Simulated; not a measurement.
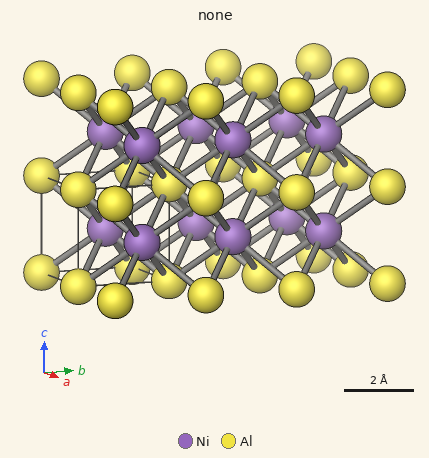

A crystal of AlNi (set up in Cmmm), relaxed (cell and atoms) with several dispersion corrections. The picture shows the result with none. The picture is a ball-and-stick view of the cell of the calculation, repeated 2 × 3 × 2 with one cell outlined, seen slightly off an axis.

Computed with an electronic-structure code: PBEsol, built-in PAW. (plane-wave cutoff 420 eV; k-point mesh 10 × 10 × 9; occupations fermi-dirac; smearing width 0.05 eV; collinear spin; cell and atoms relaxed; force threshold 0.01 eV/Å)

```tsv
dispersion correction	volume (Å³/atom)	a (Å)	c (Å)
none	11.721	2.861	2.865
D3(BJ)-ATM	11.423	2.839	2.835
D3(BJ)	?	?	?
D4	11.506	2.845	2.844
```

> One row is withheld. What does the calculation give there?

With D3(BJ) the volume is the smallest of the series, below D3(BJ)-ATM (11.423). The calculation gives 11.343 Å³/atom (a = 2.832 Å, c = 2.828 Å). In order of volume: D3(BJ) < D3(BJ)-ATM < D4 < none; the spread is 3.3 %.

Run times: 4 timed runs behind this (inputs of 2 atoms) needed 76 s to 2 min of wall time each, on 2 threads of AMD EPYC (Zen 3). For example: PBEsol+D4 cell relaxation, 76 s; PBEsol+D3(BJ) cell relaxation, 2 min. This isn't a like-for-like benchmark. The hosts were shared, and the program was a development build.
